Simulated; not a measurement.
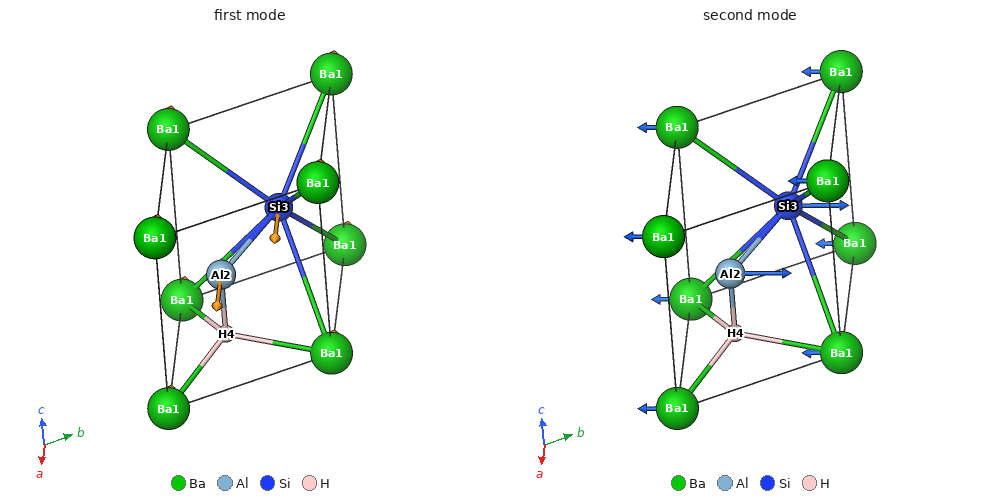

The system is BaAlSiH (P3m1, No. 156; 4 atoms in the cell); the picture shows the reference structure; its two panels give the patterns of the first and the second mode as arrows. The energy is mapped over two normal modes frozen in (zone-centre modes of the 4-atom cell of this scan). The first coordinate is: amplitude of mode 4 (149 cm⁻¹), largest displacement; the second: amplitude of mode 5 (149 cm⁻¹), largest displacement. Nothing is relaxed (the cell and all other modes fixed). The grid has 5 × 5 points; 15 points were computed and 10 follow by symmetry. Points are written as (first, second). Energies: meV per cell, counted from the lowest grid point. These are results of DFT LDA, scalar-relativistic, plane waves, PAW, not measurements. Settings: cutoff 520 eV, k-mesh 9×9×6 in the order of the run's cell vectors, gaussian smearing 0.05 eV, no spin polarisation.

Its coordinates:

```
CELL_PARAMETERS angstrom
4.26733 0.00000 0.00000
-2.13367 3.69562 0.00000
0.00000 0.00000 5.01526
ATOMIC_POSITIONS crystal
Ba 0.00000 0.00000 0.00518
Al 0.66667 0.33333 0.46993
Si 0.33333 0.66667 0.54434
H 0.66667 0.33333 0.12345
```

The input of one point:

```yaml
crystal:
  lattice:
    - [4.267332263, 0.0, 0.0]
    - [-2.1336661315, 3.6956181461, 0.0]
    - [0.0, 0.0, 5.0152611592]
  atoms:
    - { symbol: Ba, position: [0.0, 0.0, 0.0051779603] }
    - { symbol: Al, position: [0.6666666667, 0.3333333333, 0.4699330078] }
    - { symbol: Si, position: [0.3333333333, 0.6666666667, 0.5443442689] }
    - { symbol: H, position: [0.6666666667, 0.3333333333, 0.123445763] }
basis:
  ecutwfc: 520.0
kpoints:
  mp_grid: { grid: [9, 9, 6] }
hamiltonian:
  xc: lda
scf:
  occupations: { method: gaussian, width: 0.05 }
output:
  forces: true
  stress: true
  eigenvalues: true
  write_density: true
  write_potential: true
  elf: true
  volumetric_format: npy
```

Range: amplitude of mode 4 (149 cm⁻¹), largest displacement from −0.218 to 0.218 Å; amplitude of mode 5 (149 cm⁻¹), largest displacement from −0.218 to 0.218 Å.

Question: What will the energy surface look like?

Answer: The lowest grid point is at (0.000 Å, 0.000 Å). It is the only kind of minimum in the scanned range. The highest grid point, (−0.218 Å, −0.218 Å), lies 310 meV above the lowest.

| second ↓, first → | −0.218 | −0.109 | 0.000 | 0.109 | 0.218 |
| --- | --- | --- | --- | --- | --- |
| 0.218 | 290 | 189 | 156 | 189 | 290 |
| 0.109 | 181 | 74 | 38 | 74 | 181 |
| 0.000 | 150 | 38 | 0 | 38 | 150 |
| −0.109 | 195 | 77 | 37 | 77 | 195 |
| −0.218 | 310 | 187 | 145 | 187 | 310 |

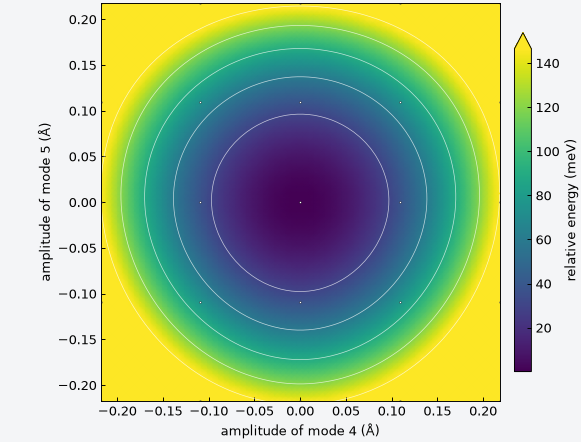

In the figure: a smooth colour map with a few white contour lines, dots at the grid points, one colour for all values above the top of the scale. Between grid points the surface is interpolated.

Time for the 15 points that were run: 18 min on 1 thread of Intel(R) Xeon(R) Processor @ 2.50GHz (Skylake/Cascade Lake), with other jobs on the host.
